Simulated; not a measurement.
**TaN: geometry relaxation (part 2 of 2)**

Continued. System: TaN (12 atoms in the cell). Method: DFT r2SCAN, scalar-relativistic, plane waves, PAW, no spin polarisation; cutoff 500 eV, 6×6×6 k-mesh, Gaussian smearing of 0.1 eV. The structure derives from an entry of the Crystallography Open Database. It belongs to a series of runs on one base structure; here: 0 of 6 N sites taken by Bi, cell and atoms relaxed.

Geometry of the input (Å; fractional positions):
```
2.5998  -4.5030  0.0000
-5.1996  0.0000  0.0000
0.0000  0.0000  -5.8207
Ta 0.3333  0.6667  0.2500
Ta 0.3333  0.6667  0.7500
Ta 0.6667  0.3333  0.2500
Ta 0.6667  0.3333  0.7500
Ta 1.0000  1.0000  0.5000
Ta 1.0000  1.0000  0.0000
N  1.0000  0.6076  0.5000
N  1.0000  0.6076  0.0000
N  0.3924  0.3924  0.5000
N  0.3924  0.3924  0.0000
N  0.6076  1.0000  0.5000
N  0.6076  1.0000  0.0000
```

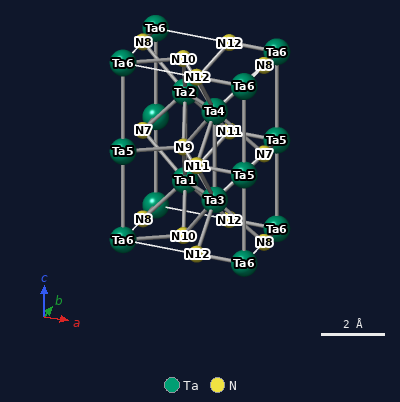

Fig. 1: The geometry at step 3 of the log (ball-and-stick view of the cell of the calculation, seen slightly off an axis; atoms are numbered from 1 in the order of the input).

## Output, continued
```
--- Forces (eV/Å), atoms counted from 1 ---
  atom   1  Ta    -0.00000000     0.00000000     0.00000000
  atom   2  Ta    -0.00000000     0.00000000     0.00000000
  atom   3  Ta     0.00000000    -0.00000000    -0.00000000
  atom   4  Ta     0.00000000    -0.00000000    -0.00000000
  atom   5  Ta     0.00000000     0.00000000     0.00000000
  atom   6  Ta     0.00000000     0.00000000     0.00000000
  atom   7  N      0.00312890    -0.00000000    -0.00000000
  atom   8  N      0.00312890    -0.00000000    -0.00000000
  atom   9  N     -0.00156445    -0.00270971    -0.00000000
  atom  10  N     -0.00156445    -0.00270971    -0.00000000
  atom  11  N     -0.00156445     0.00270971    -0.00000000
  atom  12  N     -0.00156445     0.00270971    -0.00000000
  max |Σ_I F_I| component: 2.15e-16 eV/Å
--- Stress (GPa, compression-positive) ---
        0.003941       0.000000      -0.000000
       -0.000000       0.003941       0.000000
       -0.000000       0.000000      -0.014577
  P = ⅓ Tr σ = -0.0022 GPa (-0.022 kbar)
--- Band table (eV; the first three rows and the last of 28) ---
  k-point 0: bands = ["-51.6759", "-51.6283", "-51.6278", "-51.5823", "-50.9803", "-50.9364", "-18.1617", "-17.9564", "-17.8355", "-17.8355", "-17.6772", "-17.6772", "-17.4681", "-17.4681", "-17.2933", "-17.2933", "-17.2871", "-17.1757", "-17.0644", "-16.9973", "-16.9973", "-16.9967", "-16.9967", "-16.3500", "0.2999", "2.3727", "2.3727", "2.5585", "2.9631", "2.9631", "9.9989", "10.3346", "11.5099", "11.5099", "12.1436", "12.1436", "12.8014", "12.8014", "12.9527", "13.6611", "13.6611", "14.0009", "14.4075", "14.4075", "14.8997", "14.8997", "15.0759", "15.1058", "16.1158", "16.6954", "16.6954", "17.7094", "18.7295", "18.7295", "20.4512", "20.4512", "21.5765", "21.6777", "21.7031", "21.7031", "21.7589", "21.7589", "22.1138", "22.1138", "22.4566", "23.0676"]
  k-point 1: bands = ["-51.6727", "-51.6311", "-51.6252", "-51.5854", "-50.9774", "-50.9394", "-18.1068", "-17.9068", "-17.8251", "-17.8251", "-17.6880", "-17.6880", "-17.4577", "-17.4577", "-17.3497", "-17.3068", "-17.3068", "-17.2309", "-17.0188", "-16.9956", "-16.9956", "-16.9955", "-16.9955", "-16.4003", "0.4322", "2.3744", "2.4150", "2.4150", "2.9266", "2.9266", "10.2334", "10.6145", "11.5482", "11.5482", "12.2969", "12.2969", "12.6901", "12.6901", "13.0704", "13.5816", "13.5816", "13.6861", "14.3804", "14.3804", "14.7195", "14.7558", "14.7558", "14.9718", "16.3600", "16.8607", "16.8607", "18.0647", "18.4130", "18.4130", "20.8444", "20.8444", "21.1247", "21.6569", "21.6569", "21.6916", "21.8156", "21.8156", "22.0437", "22.0437", "22.5977", "23.0370"]
  k-point 2: bands = ["-51.6639", "-51.6399", "-51.6168", "-51.5938", "-50.9694", "-50.9474", "-17.9543", "-17.7965", "-17.7965", "-17.7694", "-17.7173", "-17.7173", "-17.5176", "-17.4284", "-17.4284", "-17.3795", "-17.3420", "-17.3420", "-16.9932", "-16.9932", "-16.9925", "-16.9925", "-16.8926", "-16.5357", "0.8016", "1.9081", "2.5287", "2.5287", "2.8245", "2.8245", "10.8926", "11.3585", "11.6956", "11.6956", "12.3593", "12.3593", "12.6981", "12.6981", "12.8713", "13.1424", "13.5051", "13.5051", "14.0860", "14.2006", "14.2006", "14.4516", "14.4516", "14.6774", "17.1251", "17.2322", "17.2322", "17.9917", "17.9917", "18.8988", "19.8093", "21.2972", "21.2972", "21.4304", "21.4304", "21.6025", "21.7916", "21.7916", "22.0298", "22.0649", "22.0649", "22.9834"]
  k-point 27: bands = ["-51.6286", "-51.6286", "-51.6286", "-51.6286", "-50.9586", "-50.9586", "-17.8086", "-17.8086", "-17.6872", "-17.6872", "-17.6872", "-17.6872", "-17.5625", "-17.5625", "-17.5625", "-17.5625", "-17.2960", "-17.2960", "-16.9976", "-16.9976", "-16.9976", "-16.9976", "-16.7094", "-16.7094", "2.2618", "2.2618", "2.2618", "2.2618", "2.3435", "2.3435", "11.3047", "11.3047", "11.3168", "11.3168", "11.3168", "11.3168", "12.9380", "12.9380", "12.9380", "12.9380", "13.6584", "13.6584", "13.9311", "13.9311", "14.5926", "14.5926", "14.5926", "14.5926", "17.3097", "17.3097", "17.8169", "17.8169", "17.8169", "17.8169", "21.0402", "21.0402", "21.0946", "21.0946", "21.0946", "21.0946", "21.7461", "21.7461", "22.9391", "22.9391", "22.9391", "22.9391"]
--- Relaxed structure (3 steps of the walk, 2 accepted, 1 SCFs on fresh bases) ---
  F+E_penalty+E_count = -61991.08711433 eV   max|allowed force component| = 3.129e-3 eV/Å   (the final SCF, on the basis selected at the relaxed cell)
  cell:  # Å, volume = 136.2801 Å³
    - [2.6004283733760283, -4.50407406418872, 0.0]
    - [-5.200856746802068, 2.8874410267489368e-11, 0.0]
    - [0.0, 0.0, -5.817708543386935]
  atoms:
    - { symbol: Ta, position: [0.33333333333333337, 0.6666666666666669, 0.25000000000000006] }
    - { symbol: Ta, position: [0.33333333333333337, 0.6666666666666669, 0.7500000000000001] }
    - { symbol: Ta, position: [0.6666666666666667, 0.3333333333333334, 0.25000000000000006] }
    - { symbol: Ta, position: [0.6666666666666667, 0.3333333333333334, 0.7500000000000001] }
    - { symbol: Ta, position: [1.0, 1.0000000000000002, 0.5000000000000001] }
    - { symbol: Ta, position: [1.0, 1.0000000000000002, -2.1541337735730331e-38] }
    - { symbol: N, position: [1.0, 0.6076496557808293, 0.5000000000000001] }
    - { symbol: N, position: [1.0, 0.6076496557808293, -2.1541337735730331e-38] }
    - { symbol: N, position: [0.39235034421917075, 0.3923503442191709, 0.5000000000000001] }
    - { symbol: N, position: [0.39235034421917075, 0.3923503442191709, -2.1541337735730331e-38] }
    - { symbol: N, position: [0.6076496557808293, 1.0000000000000002, 0.5000000000000001] }
    - { symbol: N, position: [0.6076496557808293, 1.0000000000000002, -2.1541337735730331e-38] }
```

## Trajectory as extended XYZ (Å, eV, eV/Å), 4 frames, from step=1 to step=4
```
12
Lattice="2.5998 -4.5030 0.0000 -5.1996 0.0000 0.0000 0.0000 0.0000 -5.8207" Properties=species:S:1:pos:R:3:forces:R:3 step=1 energy=-61991.08703 pressure_GPa=-0.03
Ta   -2.5998   -1.5010   -1.4552    0.0000   0.0000   0.0000
Ta   -2.5998   -1.5010   -4.3655    0.0000   0.0000   0.0000
Ta    0.0000   -3.0020   -1.4552    0.0000   0.0000   0.0000
Ta    0.0000   -3.0020   -4.3655    0.0000   0.0000   0.0000
Ta   -2.5998   -4.5030   -2.9104    0.0000   0.0000   0.0000
Ta   -2.5998   -4.5030    0.0000    0.0000   0.0000   0.0000
N    -0.5594   -4.5030   -2.9104    0.0009   0.0000   0.0000
N    -0.5594   -4.5030    0.0000    0.0009   0.0000   0.0000
N    -1.0202   -1.7670   -2.9104   -0.0005  -0.0008   0.0000
N    -1.0202   -1.7670    0.0000   -0.0005  -0.0008   0.0000
N    -3.6200   -2.7360   -2.9104   -0.0005   0.0008   0.0000
N    -3.6200   -2.7360    0.0000   -0.0005   0.0008   0.0000
12
Lattice="2.6017 -4.5063 0.0000 -5.2034 0.0000 0.0000 0.0000 0.0000 -5.8122" Properties=species:S:1:pos:R:3:forces:R:3 step=2 energy=-61991.08683 pressure_GPa=0.03 accepted=F
Ta   -2.6017   -1.5021   -1.4531    0.0000   0.0000   0.0000
Ta   -2.6017   -1.5021   -4.3592    0.0000   0.0000   0.0000
Ta    0.0000   -3.0042   -1.4531    0.0000   0.0000   0.0000
Ta    0.0000   -3.0042   -4.3592    0.0000   0.0000   0.0000
Ta   -2.6017   -4.5063   -2.9061    0.0000   0.0000   0.0000
Ta   -2.6017   -4.5063    0.0000    0.0000   0.0000   0.0000
N    -0.5610   -4.5063   -2.9061    0.0126   0.0000   0.0000
N    -0.5610   -4.5063    0.0000    0.0126   0.0000   0.0000
N    -1.0204   -1.7673   -2.9061   -0.0063  -0.0109   0.0000
N    -1.0204   -1.7673    0.0000   -0.0063  -0.0109   0.0000
N    -3.6221   -2.7390   -2.9061   -0.0063   0.0109   0.0000
N    -3.6221   -2.7390    0.0000   -0.0063   0.0109   0.0000
12
Lattice="2.6004 -4.5041 0.0000 -5.2009 0.0000 0.0000 0.0000 0.0000 -5.8177" Properties=species:S:1:pos:R:3:forces:R:3 step=3 energy=-61991.08712 pressure_GPa=-0.00
Ta   -2.6004   -1.5014   -1.4544    0.0000   0.0000   0.0000
Ta   -2.6004   -1.5014   -4.3633    0.0000   0.0000   0.0000
Ta    0.0000   -3.0027   -1.4544    0.0000   0.0000   0.0000
Ta    0.0000   -3.0027   -4.3633    0.0000   0.0000   0.0000
Ta   -2.6004   -4.5041   -2.9089    0.0000   0.0000   0.0000
Ta   -2.6004   -4.5041    0.0000    0.0000   0.0000   0.0000
N    -0.5599   -4.5041   -2.9089    0.0031   0.0000   0.0000
N    -0.5599   -4.5041    0.0000    0.0031   0.0000   0.0000
N    -1.0203   -1.7672   -2.9089   -0.0016  -0.0027   0.0000
N    -1.0203   -1.7672    0.0000   -0.0016  -0.0027   0.0000
N    -3.6207   -2.7369   -2.9089   -0.0016   0.0027   0.0000
N    -3.6207   -2.7369    0.0000   -0.0016   0.0027   0.0000
12
Lattice="2.6004 -4.5041 0.0000 -5.2009 0.0000 0.0000 0.0000 0.0000 -5.8177" Properties=species:S:1:pos:R:3:forces:R:3 step=4 energy=-61991.08711 pressure_GPa=-0.00
Ta   -2.6004   -1.5014   -1.4544    0.0000   0.0000   0.0000
Ta   -2.6004   -1.5014   -4.3633    0.0000   0.0000   0.0000
Ta    0.0000   -3.0027   -1.4544    0.0000   0.0000   0.0000
Ta    0.0000   -3.0027   -4.3633    0.0000   0.0000   0.0000
Ta   -2.6004   -4.5041   -2.9089    0.0000   0.0000   0.0000
Ta   -2.6004   -4.5041    0.0000    0.0000   0.0000   0.0000
N    -0.5599   -4.5041   -2.9089    0.0031   0.0000   0.0000
N    -0.5599   -4.5041    0.0000    0.0031   0.0000   0.0000
N    -1.0203   -1.7672   -2.9089   -0.0016  -0.0027   0.0000
N    -1.0203   -1.7672    0.0000   -0.0016  -0.0027   0.0000
N    -3.6207   -2.7369   -2.9089   -0.0016   0.0027   0.0000
N    -3.6207   -2.7369    0.0000   -0.0016   0.0027   0.0000
```

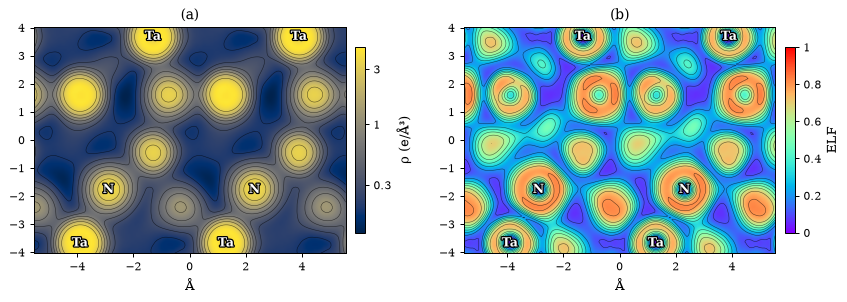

Fig. 2: (a) valence electron density; (b) electron localisation function on the (101) plane of the calculation cell. Atoms in the plane: Ta and N. Ta–N (2.16 Å): ρ at the midpoint is about 0.62 e/Å³; the ELF is about 0.20 at the midpoint; a polar contact without a shared pair, in a metal. Away from the nuclei the density in this plane falls to 0.12 e/Å³ at its lowest. The strong features right at Ta lie inside the PAW spheres (semicore, d or f shells) and say nothing about bonding. The plotted fields are those of the smooth pseudo-waves, so they aren't physical inside the PAW spheres.

## Key numbers

| quantity | value |
| --- | --- |
| outcome | converged |
| space group (tolerance 0.01 Å) | P-62m (189) |
| electrons treated | 108 |
| free energy | −61991.0871 eV |
| Fermi energy | 19.628 eV |
| gap on the k-point mesh | none (metallic) |
| pressure | 0.00 GPa |
| final volume | 136.28 Å³ |
| largest force (length of the vector) at the end | 0.003 eV/Å |
| final cell | a = 5.201 Å, b = 5.201 Å, c = 5.818 Å, α = 90.00°, β = 90.00°, γ = 120.00° |
| wall time | 90 s (CPU time 2.9 min) |
| peak memory | 0.81 GiB |

## Remarks

Spin–orbit coupling is left out, which matters for Ta.

Hardware: 2 threads of AMD EPYC 7R43 (Zen 3). The host was shared, and the program was a development build.
